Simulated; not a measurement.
A series of calculations on HgPd

Part 1: Vibrations

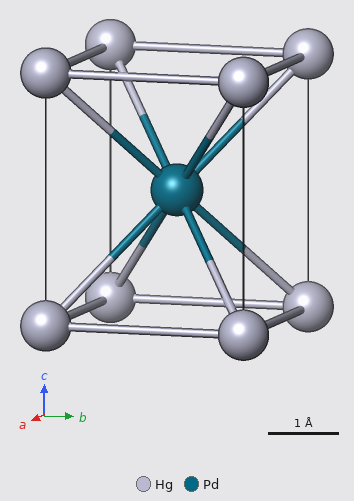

Phonons of a crystal of HgPd at 0.98 times its rest volume, at the zone centre. Style: ball-and-stick. Shown: the cell of the calculation, slightly off an axis.

Level of theory: DFT PBEsol, scalar-relativistic, plane waves, PAW. Settings: plane-wave cutoff 420 eV; k-point mesh 14 × 14 × 12; occupations fermi dirac; smearing width 0.15 eV; no spin polarisation.

The frequencies depend somewhat on the k-mesh and the smearing.

Which optical modes does it have, at what frequencies, and is it stable there?

Answer. The calculation's cell holds 2 atoms, so there are 3 optical modes, in 2 levels. The optical modes span E_u + A₂u. No level is unstable.

| level | symmetry | frequency (cm⁻¹) | activity |
| --- | --- | --- | --- |
| 1 | E_u | 134 | infrared-active |
| 2 | A₂u | 176 | infrared-active |

The crystal is a metal, so free carriers screen the infrared response.

The modes drawn as arrows (one member of each degenerate set):

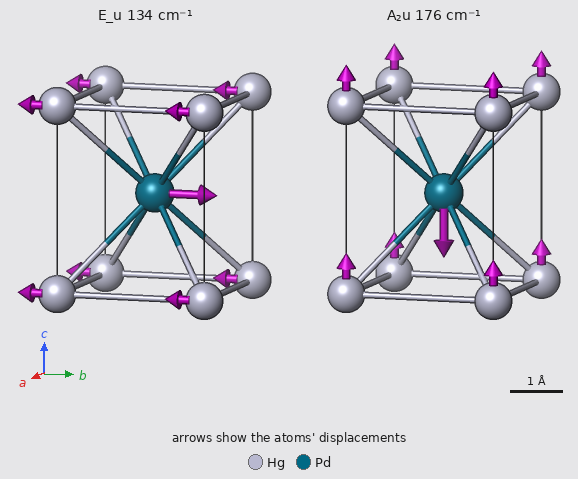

Part 2: One mode

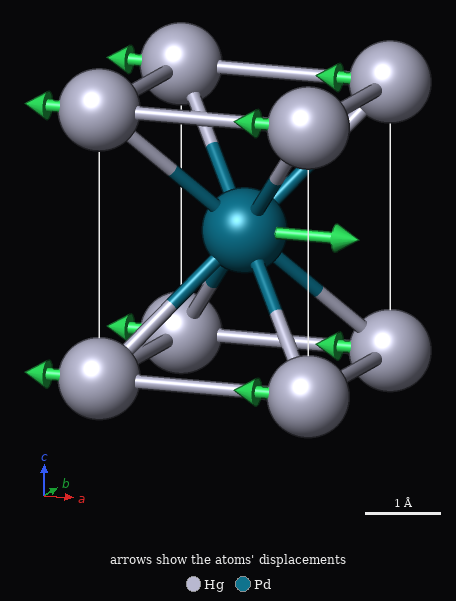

One vibrational mode of crystalline HgPd at the zone centre. The green arrows give the relative displacements of the atoms. A ball-and-stick model of the cell of the calculation, seen slightly off an axis.

Level of theory: DFT PBEsol, scalar-relativistic, plane waves, PAW.

Input
```yaml
crystal:
  lattice:
    - [3.0240462, 0.0, 0.0]
    - [0.0, 3.0240462, 0.0]
    - [0.0, 0.0, 3.7097559624]
  atoms:
    - { symbol: Hg, position: [0.0, 0.0, 0.0] }
    - { symbol: Pd, position: [0.5, 0.5, 0.5] }
basis:
  ecutwfc: 420
kpoints:
  mp_grid: { grid: [14, 14, 12] }
hamiltonian:
  xc: pbesol
scf:
  occupations: { method: fermi_dirac, width: 0.15 }
output:
  eigenvalues: true
phonons:
  method: dfpt
  eigenvectors: true
```

Launched with:
```bash
dft run input.yaml --threads 1 --pin off --max-ram 3072MiB --backend cpu --events-out ev --progress --plain --runs-dir out
```

The frequencies depend somewhat on the k-mesh and the smearing.

> What mode is this, and where does it lie in the spectrum?

This is the E_u mode (doubly degenerate; one member of the set is drawn) at 3.81 THz, the lowest optical level, infrared-active by symmetry. The Pd sublattice moves against the Hg sublattice, along a; the kinetic energy is shared as Pd 65 %, Hg 35 %. The crystal is a metal, so free carriers screen the infrared response.

Part 3: Softest mode

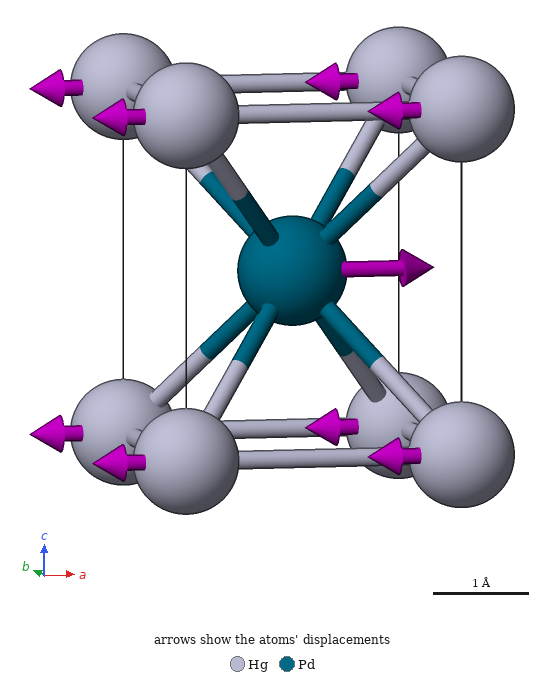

The lowest optical mode of a crystal of HgPd relaxed at 8 GPa, space group P4/mmm (No. 123), at the zone centre. The purple arrows give the relative displacements of the atoms. A ball-and-stick model of the cell of the calculation, seen slightly off an axis.

Theory: DFT PBEsol, scalar-relativistic, plane waves, PAW. (plane-wave cutoff 420 eV; k-point mesh 14 × 14 × 12; occupations fermi dirac; smearing width 0.15 eV; target pressure 8 GPa; no spin polarisation)

The frequencies depend somewhat on the k-mesh and the smearing.

Question: Is the structure stable against all modes at this point?

Answer: Yes: this softest mode has a real frequency, and so have all others here. That speaks for this wave vector alone: the rest of the zone wasn't checked in this run. This is the E_u mode (doubly degenerate; one member of the set is drawn) at 17.9 meV, the lowest optical level, infrared-active by symmetry. The Pd sublattice moves against the Hg sublattice, along a; the kinetic energy is shared as Pd 65 %, Hg 35 %. The crystal is a metal, so free carriers screen the infrared response.

Part 4: Softest mode

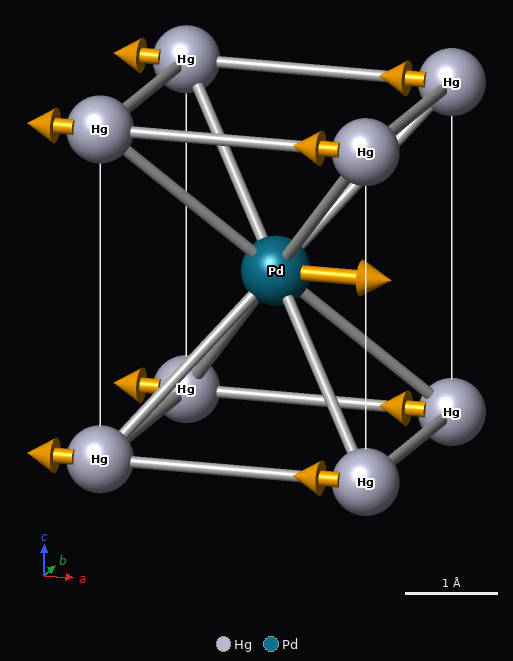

The lowest optical mode of crystalline HgPd at 1.02 times its rest volume, space group P4/mmm (No. 123), at the zone centre. The orange arrows are the displacements of the atoms (eigenvector over the root of the mass), of arbitrary overall length and sign. Style: ball-and-stick. Shown: the cell of the calculation, from a free direction.

The calculation used an electronic-structure code, DFT PBEsol, scalar-relativistic, plane waves, PAW.

Input
```yaml
crystal:
  lattice:
    - [3.045455792, 0.0, 0.0]
    - [0.0, 3.045455792, 0.0]
    - [0.0, 0.0, 3.7309356426]
  atoms:
    - { symbol: Hg, position: [0.0, 0.0, 0.0] }
    - { symbol: Pd, position: [0.5, 0.5, 0.5] }
basis:
  ecutwfc: 420
kpoints:
  mp_grid: { grid: [14, 14, 12] }
hamiltonian:
  xc: pbesol
scf:
  occupations: { method: fermi_dirac, width: 0.15 }
output:
  eigenvalues: true
phonons:
  method: dfpt
  eigenvectors: true
```

Launched with:
```bash
dft run input.yaml --threads 1 --pin off --max-ram 3072MiB --backend cpu --events-out ev --progress --plain --runs-dir out
```

The frequencies depend somewhat on the k-mesh and the smearing.

Q: Is the structure stable against all modes at this point?

A: Yes: this softest mode has a real frequency, and so have all others here. That speaks for this wave vector alone: the rest of the zone wasn't checked in this run. This is the E_u mode (doubly degenerate; one member of the set is drawn) at 14.9 meV, the lowest optical level, infrared-active by symmetry. The Pd sublattice moves against the Hg sublattice, along a; the kinetic energy is shared as Pd 65 %, Hg 35 %. The crystal is a metal, so free carriers screen the infrared response.

Timing: 4 timed runs behind this (PBEsol phonon) took 2.2 to 2.7 min of wall time each, on one thread of Arm Neoverse V1. The hosts were shared, and the program was a development build.
